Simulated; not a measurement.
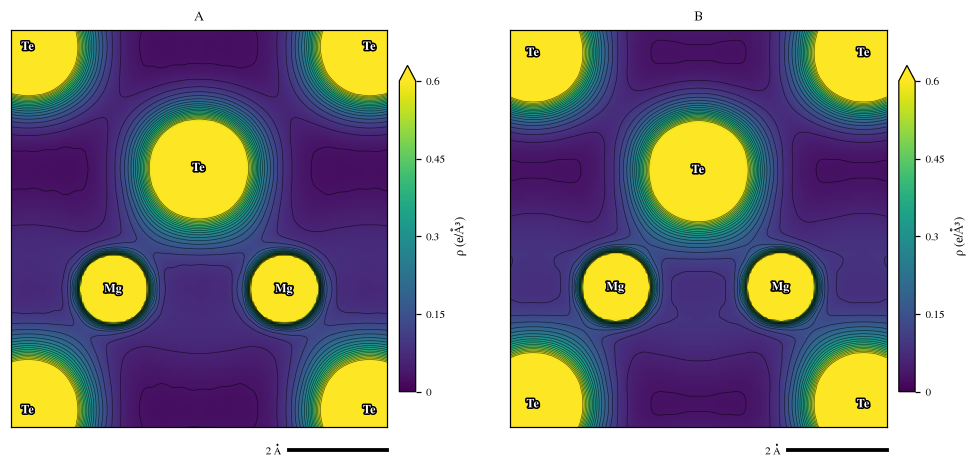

MgTe. The valence charge density (pseudo) of two cells that differ in size, on the (110) plane of each (indices in the axes of the calculation cell), at one length scale and on one colour scale; one has 24.8 and the other 27.4 Å³ an atom.

All numbers below come from an electronic-structure code, Kohn-Sham DFT of a periodic cell, LDA, built-in PAW.

In a PAW calculation such maps are meaningful between the atoms, not at the nuclei.

### Which is the denser cell? Describe the effect of the change.

Panel B is the smaller cell, by 10 % in volume. From the larger cell to the smaller, Mg–Te goes from 3.02 to 2.92 Å, and the density at its midpoint from 0.21 to 0.25 e/Å³; the pressure goes from −4.1 to 0.4 GPa.

Time and hardware: of two timed runs behind this (LDA single point), the shorter took 2.9 s of wall time and the longer 3.2 s, on one thread of Intel Xeon at 2.3 GHz. Shared hosts; development build.
